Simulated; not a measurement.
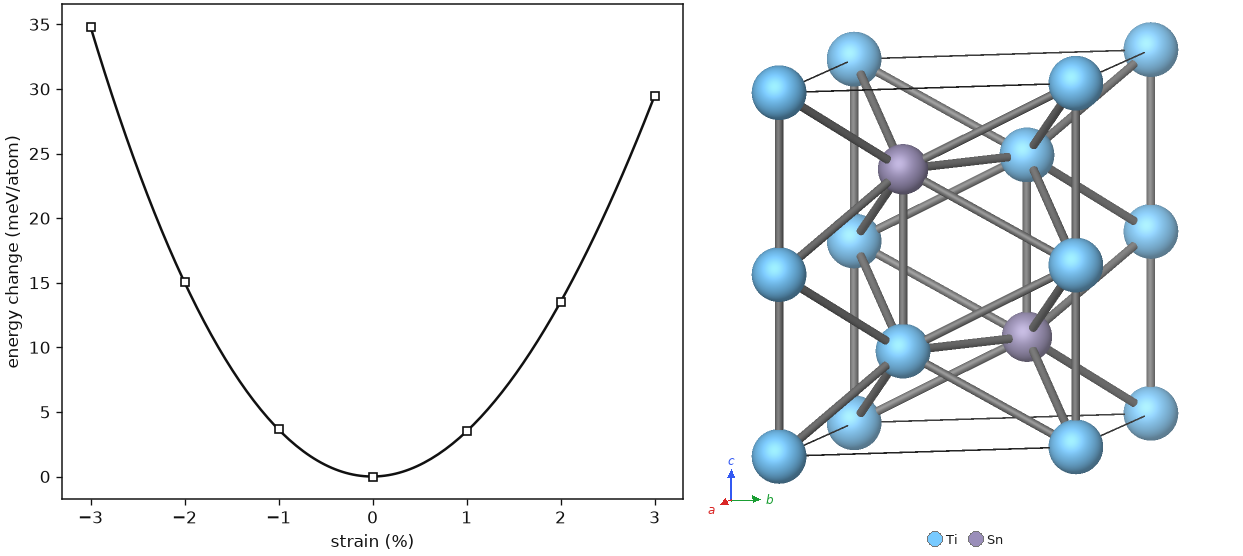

The plot gives the computed energy change against strain for Ti₂Sn, space group P6_3/mmc (No. 194). The cell is drawn beside the plot.

The given structure:
```xyz
6
Lattice="4.6931 0.0000 0.0000 -2.3466 4.0644 0.0000 0.0000 0.0000 5.5654" Properties=species:S:1:pos:R:3 pbc="T T T"
Ti    0.0000    2.7096    4.1741
Ti    2.3466    1.3548    1.3914
Ti    0.0000    0.0000    0.0000
Ti    0.0000    0.0000    2.7827
Sn    0.0000    2.7096    1.3914
Sn    2.3466    1.3548    4.1741
```

How it was computed, with an electronic-structure code: energy, stress and cell of a relaxed crystal along a series of strains, atoms and what the cell freedom names relaxed within the symmetry; stress is positive in compression; plane waves with PAW datasets, Γ-centred k mesh; energies extrapolated to zero smearing. Level: PBEsol, no spin polarisation.

| setting | value |
| --- | --- |
| wave cutoff | 420 eV |
| k mesh | 12×12×6 |
| occupations | Gaussian |
| smearing width | 0.1 eV |
| strain kind | biaxial in the ab plane |
| cell freedom | length and tilt of c free |

From this curve and the settings, what does the calculation give for the volume change, c/a and stress xx at the same points?

The volume change rises from −4.81 % at strain −3 % to 5.11 % at 3 %. The c/a falls from 1.2368 at strain −3 % to 1.1406 at 3 %. The stress xx falls from 11.14 GPa at strain −3 % to −8.22 GPa at 3 %, and changes sign near 0 %.

| strain (%) | volume change (%) | c/a | stress xx (GPa) |
| --- | --- | --- | --- |
| −3 | −4.81 | 1.2368 | 11.14 |
| −2 | −3.25 | 1.2191 | 7.08 |
| −1 | −1.64 | 1.2021 | 3.37 |
| 0 | 0.00 | 1.1859 | 0.00 |
| 1 | 1.68 | 1.1703 | −3.05 |
| 2 | 3.38 | 1.1552 | −5.79 |
| 3 | 5.11 | 1.1406 | −8.22 |

Wall-clock times with 6 atoms in the input: PBEsol single point, 19 s on one thread of Arm Neoverse V1; PBEsol cell relaxation (6 runs), 80 s to 2 min each on one thread of Intel Xeon Platinum 8488C (Sapphire Rapids). Launch command: `dft run input.yaml --threads 1 --pin off --max-ram 2560MiB --backend cpu --events-out ev --progress --plain --runs-dir out`. Each time covers all that its run computed. The hosts were shared with other jobs. The program was a development build.
